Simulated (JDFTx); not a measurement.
# A series of single points on BN

System: BN (Fmm2, 2 atoms in the cell).
Method: Kohn-Sham DFT of a periodic cell, PBE, PseudoDojo-SR-PBE-0.5-standard, no spin polarisation (JDFTx 1.7.0 (patched build)).

The 7 runs differ only in the geometry, by an even scaling of the cell at fixed fractional positions. The structure derives from a Materials Project entry.

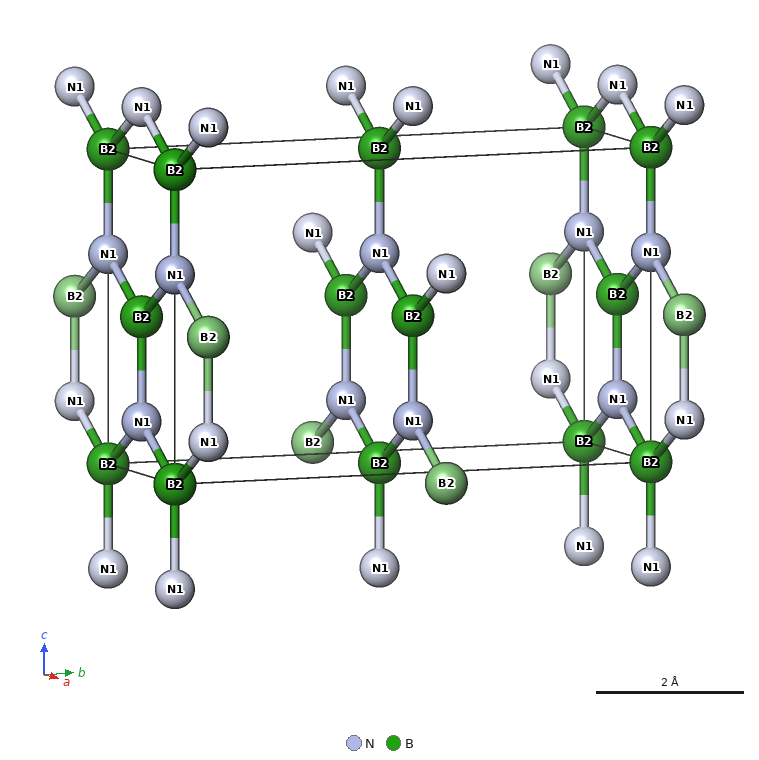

Figure 1. The structure of run 4 (ball-and-stick view of the cell 4 times as large as that of the calculation, set on its symmetry axes, seen slightly off an axis; neighbours outside the cell are drawn fainter; atoms are numbered from 1 in the order of the input).

## Input of run 4
```
lattice \
    0.0000000000     2.3652418778     2.3652418778 \
    6.6051896378     0.0000000000     6.6051896378 \
    4.0933192046     4.0933192046     0.0000000000
coords-type Lattice
ion N      0.6666513400     0.6666513400     0.3333486600 1
ion B      0.0000486500     0.0000486500     0.9999513500 1

ion-species pseudo/N.upf
ion-species pseudo/B.upf
elec-cutoff 42 336
elec-ex-corr gga-PBE
kpoint-folding 13 13 13
elec-smearing Fermi 0.0018374661
elec-n-bands 9
electronic-SCF nIterations 100 energyDiffThreshold 1e-09
electronic-minimize nIterations 30 energyDiffThreshold 1e-7
forces-output-coords Cartesian

dump-name run.$VAR
dump End Ecomponents EigStats BandEigs Kpoints Forces Stress
```

Command:
```bash
jdftx -c 1 -i BN.in -o BN.out
```

Run 5 differs from it as follows:
```diff
-    0.0000000000     2.3652418778     2.3652418778 \
-    6.6051896378     0.0000000000     6.6051896378 \
-    4.0933192046     4.0933192046     0.0000000000
+    0.0000000000     2.3809061878     2.3809061878 \
+    6.6489338904     0.0000000000     6.6489338904 \
+    4.1204280688     4.1204280688     0.0000000000
```

## Results, with one run withheld

```csv
run,volume per atom (Å³),"free energy per atom, from the lowest run given (meV)",pressure (GPa),gap on the mesh (eV)
1,8.908,37.73,19.09,3.97
2,9.097,18.68,13.19,3.96
3,9.287,6.30,7.81,3.94
4,9.476,0.00,2.90,3.93
5,9.666,?,?,?
6,9.855,3.58,−5.68,3.90
7,10.045,12.54,−9.43,3.88
```

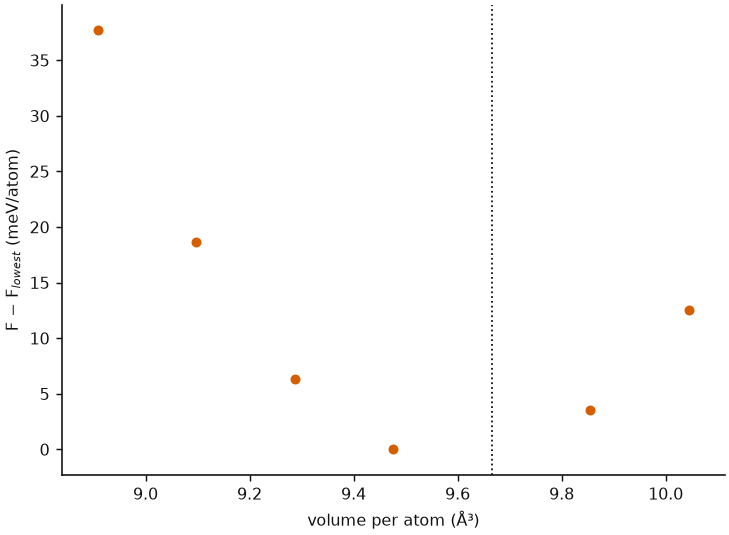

Figure 2. Free energy per atom of the runs given; the dotted line marks run 5.

Estimate the energy of run 5 from the others.

A cubic polynomial in V^(−2/3) (the Birch–Murnaghan form), fitted to the 6 runs given, misses them by at most 0.02 meV per atom. With x = V^(−2/3) − 0.22403 Å⁻², it reads F = 0.99051 + 1591.6 x + 3.0608e+05 x² − 2.0557e+05 x³ (meV per atom). At run 5 it gives −0.73 meV per atom, and the run itself gives −0.75. The slope of the fit gives a pressure −dF/dV of −1.59 GPa there, and the run prints −1.58 GPa. The fit has its minimum at 9.597 Å³ per atom, where V d²F/dV² gives 224 GPa. Cell shape and fractional positions are held, so this is the stiffness under even scaling; the relaxed bulk modulus wasn't computed and can be far lower in a crystal of layers, chains or molecules like this one. The gap on the mesh goes, without turning, from 3.97 eV in run 1 to 3.88 eV in run 7; run 5 has 3.91 eV. These are gaps of this functional on this mesh, which can miss the band edges; they aren't the measured gap.

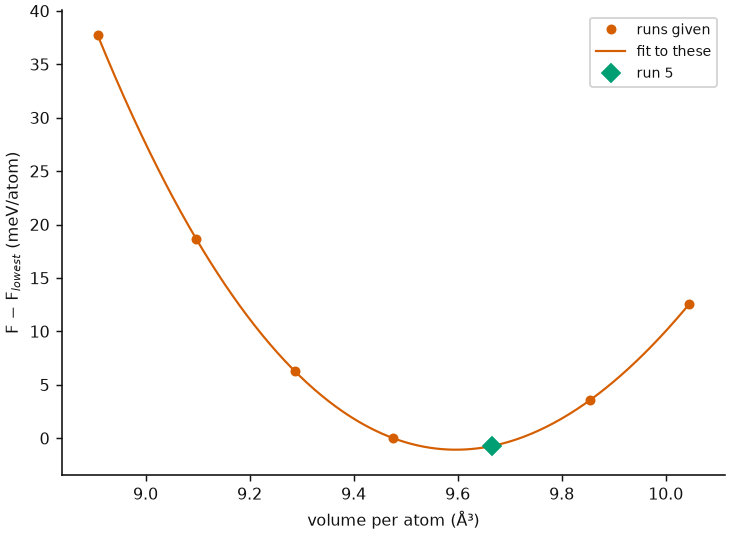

Figure 3. The fit and the withheld run.

## Some lines of the output (run 5)
```
[...]
unit cell volume = 130.457
     Etot =      -12.9153265311456931
        F =      -12.9153265311456984
	HOMO-LUMO gap: +0.143813
	Optical gap  : +0.170030 at state 37 ( [ +0.000000 +0.307692 +0.307692 ] spin 0 )
```

Time and hardware: 7 timed runs behind this (PBE equation of state; inputs of 2 atoms) needed 4.5 to 4.9 min of wall time each (median 4.8 min), on one thread of AMD EPYC 9R14 (Zen 4). The hosts were shared with other jobs, which can slow a run.
